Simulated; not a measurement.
## Geometry relaxation of TiC (part 1 of 3)

System: TiC (slab, 32 atoms in the cell).
Method: DFT PBE+D3(BJ), scalar-relativistic, plane waves, PAW, no spin polarisation.

The structure derives from an entry of the Crystallography Open Database. The input holds or restrains some coordinates. It belongs to a series of runs on one base structure; here: clean slab, lower planes held.

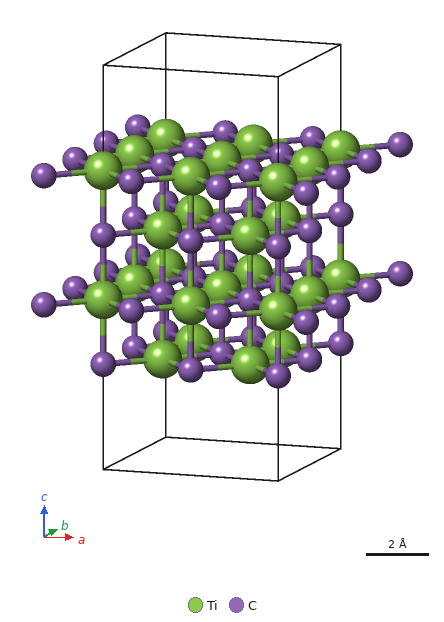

**Figure 1.** The starting structure (ball-and-stick view of the cell of the calculation, with the vacuum cut short, seen slightly off an axis; bonded neighbours outside the cell are drawn too). An atom can appear more than once, as a periodic image. Near neighbours in the periodic cell (some may lie outside the picture): Ti has 5 C at 2.15 Å; C has 5 Ti at 2.15 Å; Ti has 6 C at 2.15 Å; C has 6 Ti at 2.15 Å.

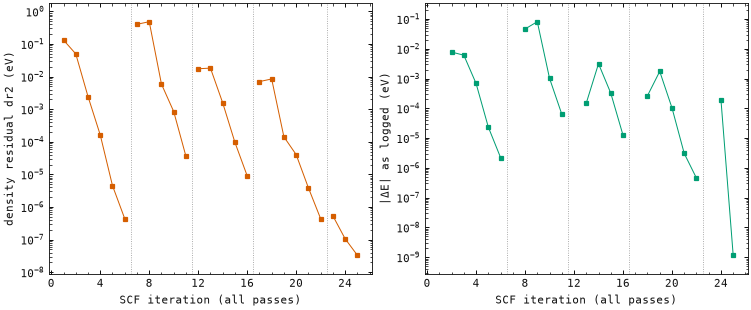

**Figure 2.** Convergence of the self-consistent field: density residual dr2 and size of the energy change against the SCF iteration. The dotted lines part the SCF passes of the relaxation: geometry steps, rejected trials and re-solves on a re-selected basis. The 5 passes take 3 to 6 iterations each, 25 in all.

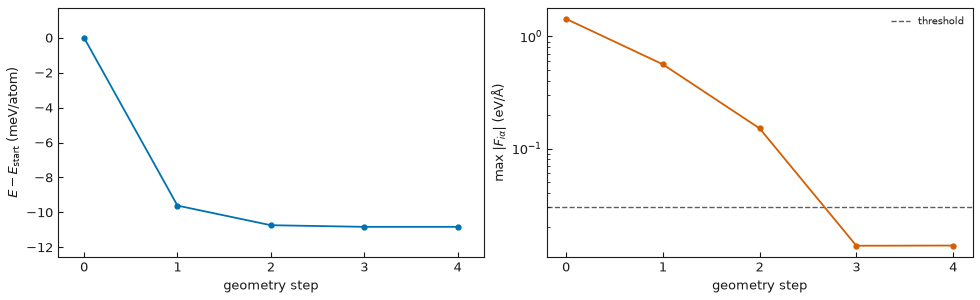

**Figure 3.** Progress of the restrained relaxation, step by step (the first geometry is step 0 here and step 1 in the log).

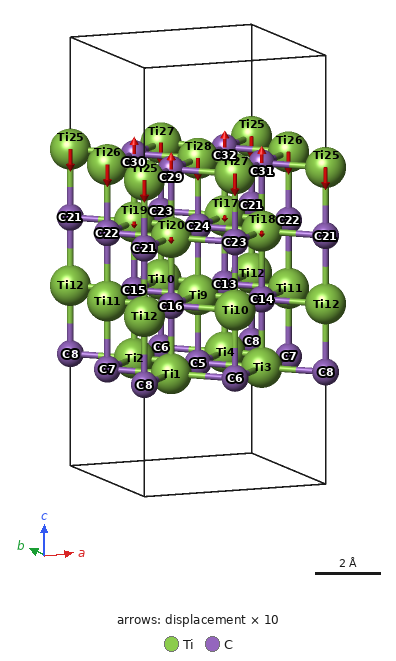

**Figure 4.** The starting structure with the displacements as red arrows, magnified 10 times (ball-and-stick view of the cell of the calculation, with the vacuum cut short, seen slightly off an axis). The largest moves, 0.072 Å, are those of Ti25, Ti26, Ti27 and Ti28. By element the largest moves are Ti 0.072 Å, C 0.054 Å. The cell doesn't change. Distances before and after: Ti17–C32 2.146 → 2.221 Å, C21–Ti25 2.146 → 2.078 Å, C13–Ti17 2.146 → 2.124 Å, Ti10–C23 2.146 → 2.141 Å. Among the angles that change: C29–Ti27–C32 180.0° → 173.3°, Ti25–C30–Ti28 180.0° → 173.3°, C23–Ti27–C29 90.0° → 93.4°. The energy falls by 10.8 meV per atom in 4 geometry steps. The largest force component left free by the constraints goes from 1.4 to 0.014 eV/Å. (Atoms are counted from 1 in the order of the input.)

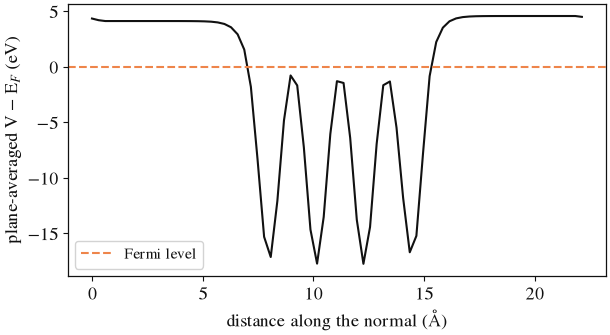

**Figure 5.** Plane average of the electrostatic potential energy of an electron across the cell, from the Fermi level. The vacuum level lies 4.56 eV above the Fermi level on the upper side and 4.11 eV on the lower.

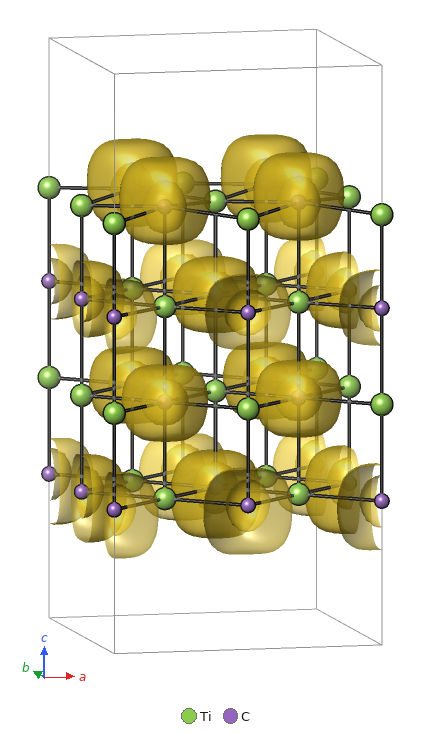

**Figure 6.** Isosurface of the ELF at 0.7 (yellow), seen slightly off an axis. Core shells and regions of very low density are left out. Sticks mark near contacts. Profiles from the grid: Ti–C (2.08 Å): the ELF is about 0.30 at the midpoint (a polar contact without a shared pair, in a metal). Ti–C (2.12 Å): the ELF is about 0.30 at the midpoint (no shared pair; the contact is polar). The fields are those of the smooth PAW valence density.

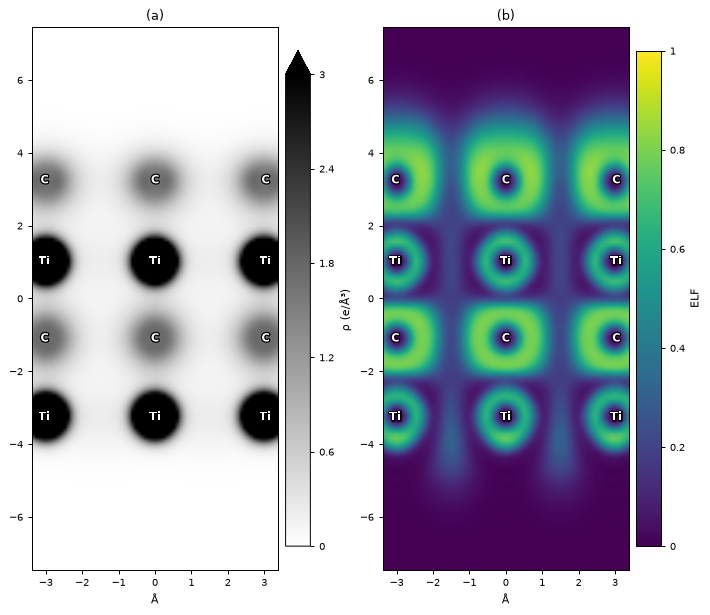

**Figure 7.** (a) valence pseudo-density; (b) electron localisation function on the (100) plane of the calculation cell, a cut from vacuum to vacuum. Ti–C (2.15 Å): the density is about 0.53 e/Å³ at the midpoint; the ELF is about 0.30 at the midpoint (a polar contact without a shared pair, in a metal). Ti–C (2.22 Å): the density is about 0.46 e/Å³ at the midpoint; the ELF is about 0.25 at the midpoint; a polar contact without a shared pair, in a metal. The density dies away to nearly zero in the vacuum. The strong features right at Ti lie inside the PAW spheres (semicore, d or f shells) and say nothing about bonding.

The input and output of the run follow.

Input file
```yaml
crystal:
  lattice:
    - [6.0686302345, 0.0, 0.0]
    - [0.0, 6.0686302345, 0.0]
    - [0.0, 0.0, 22.436754387]
  atoms:
    - { symbol: Ti, position: [0.25, 0.25, 0.3565578097] }
    - { symbol: Ti, position: [0.25, 0.75, 0.3565578097] }
    - { symbol: Ti, position: [0.75, 0.25, 0.3565578097] }
    - { symbol: Ti, position: [0.75, 0.75, 0.3565578097] }
    - { symbol: C, position: [0.5, 0.5, 0.3565578097] }
    - { symbol: C, position: [0.5, 0.0, 0.3565578097] }
    - { symbol: C, position: [0.0, 0.5, 0.3565578097] }
    - { symbol: C, position: [0.0, 0.0, 0.3565578097] }
    - { symbol: Ti, position: [0.5, 0.5, 0.4521859366] }
    - { symbol: Ti, position: [0.5, 0.0, 0.4521859366] }
    - { symbol: Ti, position: [0.0, 0.5, 0.4521859366] }
    - { symbol: Ti, position: [0.0, 0.0, 0.4521859366] }
    - { symbol: C, position: [0.75, 0.75, 0.4521859366] }
    - { symbol: C, position: [0.75, 0.25, 0.4521859366] }
    - { symbol: C, position: [0.25, 0.75, 0.4521859366] }
    - { symbol: C, position: [0.25, 0.25, 0.4521859366] }
    - { symbol: Ti, position: [0.75, 0.75, 0.5478140634] }
    - { symbol: Ti, position: [0.75, 0.25, 0.5478140634] }
    - { symbol: Ti, position: [0.25, 0.75, 0.5478140634] }
    - { symbol: Ti, position: [0.25, 0.25, 0.5478140634] }
    - { symbol: C, position: [0.0, 0.0, 0.5478140634] }
    - { symbol: C, position: [0.0, 0.5, 0.5478140634] }
    - { symbol: C, position: [0.5, 0.0, 0.5478140634] }
    - { symbol: C, position: [0.5, 0.5, 0.5478140634] }
    - { symbol: Ti, position: [0.0, 0.0, 0.6434421903] }
    - { symbol: Ti, position: [0.0, 0.5, 0.6434421903] }
    - { symbol: Ti, position: [0.5, 0.0, 0.6434421903] }
    - { symbol: Ti, position: [0.5, 0.5, 0.6434421903] }
    - { symbol: C, position: [0.25, 0.25, 0.6434421903] }
    - { symbol: C, position: [0.25, 0.75, 0.6434421903] }
    - { symbol: C, position: [0.75, 0.25, 0.6434421903] }
    - { symbol: C, position: [0.75, 0.75, 0.6434421903] }
basis:
  ecutwfc: 420
kpoints:
  mp_grid: { grid: [3, 3, 1] }
hamiltonian:
  xc: pbe
  dispersion: d3bj
scf:
  occupations: { method: gaussian, width: 0.1 }
output:
  forces: true
  eigenvalues: true
  write_density: true
  write_potential: true
  elf: true
  volumetric_format: npy
relax:
  adjacent_minimum: "off"
  f_tol: 0.03
  max_steps: 70
  constraints: [{ sites: [0, 1, 2, 3, 4, 5, 6, 7, 8, 9, 10, 11, 12, 13, 14, 15] }]
efield:
  axis: 3
  dipole_correction: true
  ramp_width: 0.04
```

Command:
```bash
dft run input.yaml --threads 4 --pin off --max-ram 10240MiB --backend cpu --events-out ev --progress --plain --runs-dir out
```

Log
```
Engine: dft, aarch64-unknown-linux-gnu
Pseudopotentials: kind: paw
Pseudopotential: Ti, paw, valence charge 12, recommended cutoff 420 eV (normal), Ti.paw
Pseudopotential: C, paw, valence charge 4, recommended cutoff 420 eV (normal), C.paw
Functional definition: PBE
  parameter kappa = 0.804
  parameter beta = 0.06672455060314922
  exchange = pbe_x(kappa = kappa, mu = beta*pi^2/3)
  correlation = pbe_c(beta = beta)
Crystal: 32 atoms, lattice volume = 826.307 Å³
Basis set: ecut = 420 eV, 16151 PW (Γ), exchange–correlation on 90×90×300 points (8 copies of the dense FFT grid, shifted against one another)
Bands: 160, of which v1, the nominal top of the filled ones, is band 128 counted from 1 (127 counted from 0)
Symmetry: 32 space group operations
k-points: 3 of 9
Non-local potential: Ti, projectors of the file, l = 0: 3, l = 1: 2, l = 2: 3, l = 3: 1
Non-local potential: C, projectors of the file, l = 0: 2, l = 1: 2, l = 2: 1
PAW form: soft (Blöchl's): semilocal exchange-correlation on the pseudo side does not see the compensation charge
PAW one-centre angular grid: Ti, 590 points (default); XC on 64 Gauss nodes
PAW one-centre angular grid: C, 110 points (default); XC on 64 Gauss nodes
Initial density: superposition of atomic densities (neutral atoms: chi_scale 0, normalization atom), corrected by the library's trained network
Initial wavefunctions: pseudopotential atomic-orbital guess
Functional: x = pbe(κ = 0.804, μ = 0.2195149727645171), c = pbe(β = 0.06672455060314922)
SCF iter   1: F=—  HF=-44039.026145 eV  |F-HF|=—  |Δ(HF+E_count)|=         —  Δρ=3.06e-3  dr2=1.32e-1  ethr=1.77e-3  p=0.000 e·Å  D=2.08e-13 V/Å  ΔV_dip=-0.00 eV  dr2_dipole=1.28e-8  V_vac-E_F(+/−)=4.15/4.15 eV  ⟨swp⟩=7.0  Hψ=2223  notcnv=0
efield: sawtooth ramp at fractional position 0.9800 (placed from the atoms, in the widest stretch of the axis that holds none; the zero of the levels goes with the place), width 0.0400; the density the first Hamiltonian is built on has a dipole p = 0.000 e·Å; the dipole correction subtracts the counter field D = 2.08e-13 V/Å, which shifts the + side's vacuum level by -0.00 eV against the − side's; the planar-averaged density in the ramp window peaks in size at 5.8e-5 e/Å³
preconditioner: auto → LDOS  [metal: Δε(μ)=0.025 eV  Ē_g=6.397 eV  σ=0.100 eV  W_gap=0.14  n_scr=156 (ndim 8)  ℏωp=14.6 eV  f_vac=0.552  D(μ)=11.22/eV (n_scr^D=58)  β→1.0]
SCF iter   2: F=—  HF=-44039.033917 eV  |F-HF|=—  |Δ(HF+E_count)|=   7.77e-3  Δρ=1.98e-3  dr2=4.98e-2  ethr=5.14e-5  p=0.000 e·Å  D=3.97e-5 V/Å  ΔV_dip=-0.00 eV  dr2_dipole=1.59e-9  V_vac-E_F(+/−)=4.04/4.04 eV  ⟨swp⟩=2.3  Hψ=759  notcnv=0  defer=41
SCF iter   3: F=—  HF=-44039.027827 eV  |F-HF|=—  |Δ(HF+E_count)|=   6.09e-3  Δρ=4.01e-4  dr2=2.45e-3  ethr=1.94e-5  p=0.000 e·Å  D=6.18e-6 V/Å  ΔV_dip=-0.00 eV  dr2_dipole=1.10e-9  V_vac-E_F(+/−)=4.06/4.06 eV  ⟨swp⟩=2.0  Hψ=603  notcnv=0  defer=41
SCF iter   4: F=—  HF=-44039.027142 eV  |F-HF|=—  |Δ(HF+E_count)|=   6.85e-4  Δρ=1.15e-4  dr2=1.62e-4  ethr=9.59e-7  p=-0.000 e·Å  D=-2.50e-6 V/Å  ΔV_dip=0.00 eV  dr2_dipole=1.71e-9  V_vac-E_F(+/−)=4.07/4.07 eV  ⟨swp⟩=2.7  Hψ=746  notcnv=0  defer=29
iter 5 did not close the SCF: its close was put off for the readings that it lacked (scf_convergence_deferred on its scf_iter line)
SCF iter   5: F=-44039.027119 eV  HF=-44039.027119 eV  |F-HF|=6.65e-7  |Δ(HF+E_count)|=   2.34e-5  Δρ=2.69e-5  dr2=4.51e-6  ethr=6.34e-8  p=-0.000 e·Å  D=-4.46e-7 V/Å  ΔV_dip=0.00 eV  dr2_dipole=1.77e-10  V_vac-E_F(+/−)=4.07/4.07 eV  ⟨swp⟩=3.0  Hψ=797  notcnv=0  defer=29
SCF iter   6: F=-44039.027121 eV  HF=-44039.027121 eV  |F-HF|=6.41e-7  |Δ(HF+E_count)|=   2.22e-6  Δρ=7.92e-6  dr2=4.38e-7  ethr=1.76e-9  p=-0.000 e·Å  D=-1.38e-7 V/Å  ΔV_dip=0.00 eV  dr2_dipole=6.57e-11  V_vac-E_F(+/−)=4.07/4.07 eV  ⟨swp⟩=20.3  Hψ=4736  notcnv=0
SCF 1 converged in 6 iterations: F = -44039.027121 eV  dr2 = 4.38e-7
  greatest PAW one-centre occupation: 0.999 electrons in one spin orbital (limit 2), on the Ti atom at site 19 (counted from 0), in its partial waves of l = 0
relax step   1: F+E_penalty+E_count = -44039.02712140 eV  Δ(F+E_penalty+E_count) = +0.000e0 eV  max|allowed force component| = 1.435e0 eV/Å  Δτ_max = 0.0000 Å  (6 SCF iters, dr2 threshold 2.25e-5 eV, accepted)
Initial density: handed on by an earlier stage of this run
Initial wavefunctions: those handed on with the density
iter 1 solved again at ethr=1.55e-4 eV; its pass at ethr=3.10e-3 eV (dr2=3.97e-1 eV) is discarded
```

Cost: a run of the PBE+D3(BJ) relaxation behind this (32 atoms in its input) took 76 s of wall time on 4 threads of Arm Neoverse V1, with a peak memory of 1.9 GiB. The host was shared with other jobs. The program was a development build.
